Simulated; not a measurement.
**Geometry relaxation, with input and output: Zn16PS15 (charge −1) (part 3 of 3)**

Zn16PS15 (defect cell, 32 atoms in the cell, total charge −1); DFT PBE, scalar-relativistic, plane waves, PAW, no spin polarisation; cutoff 420 eV, 3×3×3 k-mesh, Gaussian smearing of 0.01 eV. The structure derives from a Materials Project entry. It belongs to a series of runs on one base structure; here: P on a S site (d), charge -1, atoms relaxed at the host's cell.

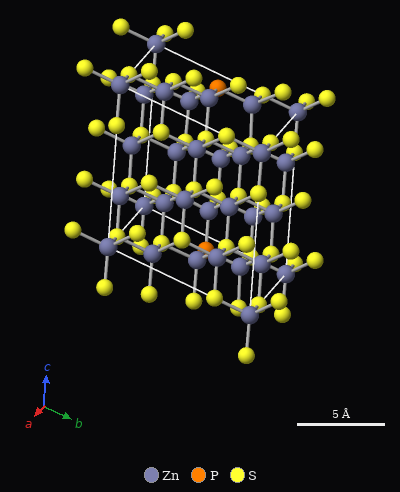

**Figure 1.** The geometry at step 3 of the log (ball-and-stick view of the cell of the calculation, seen slightly off an axis; bonded neighbours outside the cell are drawn too).

Run as:
```bash
dft run input.yaml --threads 4 --pin off --max-ram 10240MiB --backend cpu --events-out ev --progress --plain --runs-dir out
```

### Summary

| quantity | value |
| --- | --- |
| outcome | converged |
| electrons treated | 288 |
| free energy | −67409.2550 eV |
| Fermi energy | 6.741 eV |
| gap on the k-point mesh | 1.75 eV |
| final volume | 644.78 Å³ |
| largest force (length of the vector) at the end | 0.012 eV/Å |
| hardware | 4 threads of Intel Xeon (Sapphire Rapids), 32 GiB of memory available, shared host |
| wall time | 65 s (CPU time 3.5 min) |
| peak memory | 2.2 GiB |

### Remarks

The cell is charged and computed with a neutralising background, so its energy and pressure depend on the cell and aren't those of a real crystal.
